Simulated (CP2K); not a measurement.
System: CdI2-type HfTe₂, space group P-3m1, 3 atoms in the cell; a = 3.992 Å, c = 7.032 Å (hexagonal axes). A Hubbard U on Hf d is varied. Method: PBE, GTH_POTENTIALS Hf GTH-PBE-q12, Te GTH-PBE-q6; DZVP-MOLOPT-SR-GTH basis, no spin polarisation, no spin-orbit coupling, 6×6×3 k mesh, Fermi-Dirac smearing of 0.05 eV (CP2K).

Question: How will the gap change from U = 0 to 8 eV?

Answer: At U = 0 eV there is no gap on the mesh; one opens between U = 0 and 2 eV and reaches 0.86 eV at U = 8 eV. It grows by about 0.13 eV for each eV of U.

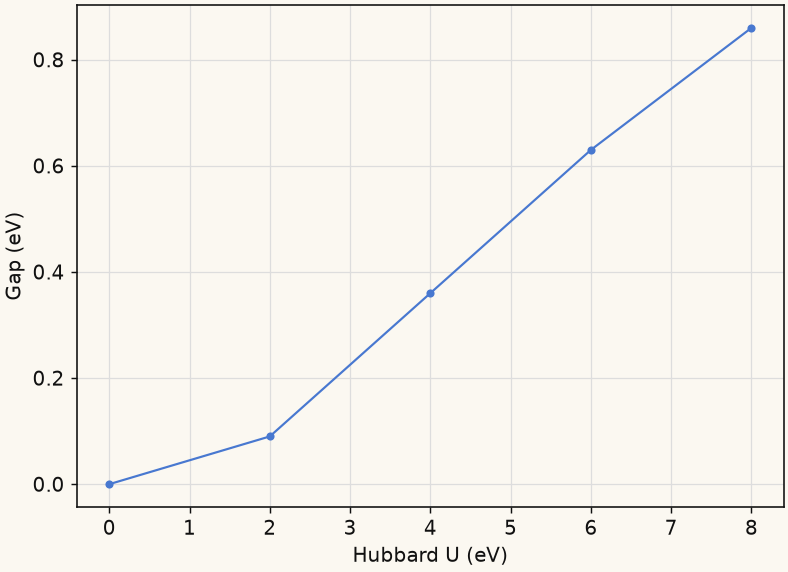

Band gap on the k mesh against U.

| U (eV) | gap (eV) |
| --- | --- |
| 0 | none |
| 2 | 0.09 |
| 4 | 0.36 |
| 6 | 0.63 |
| 8 | 0.86 |

The basis of atomic orbitals isn't converged, which shifts gaps and empty levels. The cell is a database's computed one. Spin-orbit coupling is left out, which matters for Hf and Te. An odd mesh through Γ misses points on the zone boundary, where band edges often lie. The U is typed as a test and isn't derived for this compound. Gaps under 0.10 eV are within the smearing. The size of a U depends on the program's projectors, so values don't carry over to other programs.

Wall-clock times with 3 atoms in the input: PBE single point, 21 s; PBE+U single point (4 runs), 24 to 27 s each. They ran on one thread of Intel Xeon 6975P-C (Granite Rapids). Launch command: `OMP_NUM_THREADS=1 cp2k.psmp -i hfte2_scf.inp -o hfte2_scf.out`. The times give a sense of scale, and aren't a controlled comparison. The hosts were shared with other jobs.
